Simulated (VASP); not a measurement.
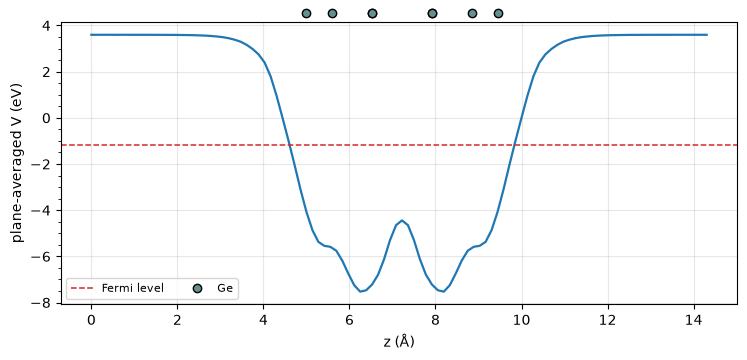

Figure. Ge (slab). Plane average of the electrostatic potential (local pseudopotential plus Hartree) felt by an electron across the slab. Circles mark the heights of the atoms.

Not relaxed (largest force 1.4 eV/Å).

Method: Kohn-Sham DFT of a periodic cell, LDA, VASP PAW LDA potentials, recommended in VASP 6.6.1.

Q: How far above the Fermi level of the calculation is the vacuum level?

A: 4.8 eV.

Q: What are the slab's thickness and the vacuum gap?

A: The outermost nuclei are 4.4 Å apart, in 6 atomic planes; the rest of the cell's height, 10.0 Å, is vacuum.

Cost: the VASP run behind this needed 51 s (wall time) on 2 MPI ranks of Intel Xeon Platinum 8488C (Sapphire Rapids). The command was `mpirun -np 2 vasp_std > vasp.out`. The host was shared with other jobs, which can slow a run.
